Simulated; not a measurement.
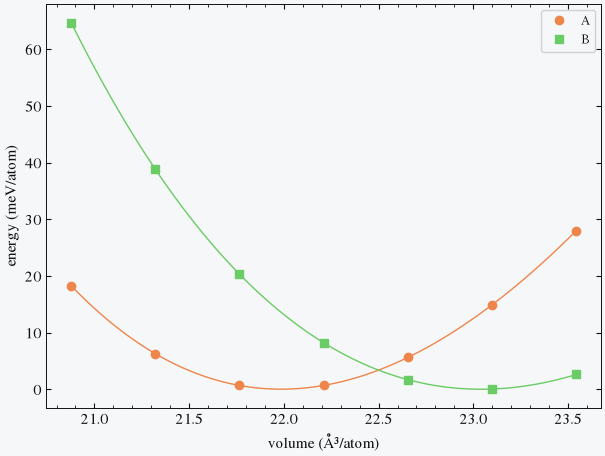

The figure compares two calculations of the energy against volume, each curve from its own zero. The first is for SnAu, space group P6_3/mmc (No. 194).

The cell holds 4 atoms.

Calculation: plane-wave DFT, no spin polarisation; energies at scaled volumes of the given cell, shape and fractions fixed, counted from the fit's minimum, third-order Birch-Murnaghan fit. Level: LDA.

- k mesh: 7×7×5
- occupations: Fermi–Dirac
- smearing width: 0.05 eV
- potentials: built-in PAW
- wave cutoff: 420 eV
- density cutoff: 1680 eV

In the second, the level changes from LDA to r2SCAN. The second calculation uses wave cutoff 500.0 eV.

Which of A and B is the second calculation, and what did the change do?

B. The equilibrium volume rises from 21.98 to 23.04 Å³/atom (+4.8 %) and the bulk modulus falls from 93.9 to 80.2 GPa (−15 %).

For both, limits of the calculation: spin-orbit coupling left out, heavy elements; the atomic fractions, and in a volume scan the shape, are frozen while scaling, which makes layered, chain and framework solids too stiff.

V0 and the bulk modulus come from third-order Birch–Murnaghan fits.

Wall-clock times with 4 atoms in the input: LDA single point (7 runs), 2.5 to 3.7 s each; r2SCAN single point (7 runs), 6.2 to 9.4 s each; LDA equation of state, 21 s; r2SCAN equation of state, 53 s. They ran on 2 threads of Arm Neoverse V1. This isn't a like-for-like benchmark. The hosts were shared with other jobs. The program was a development build.
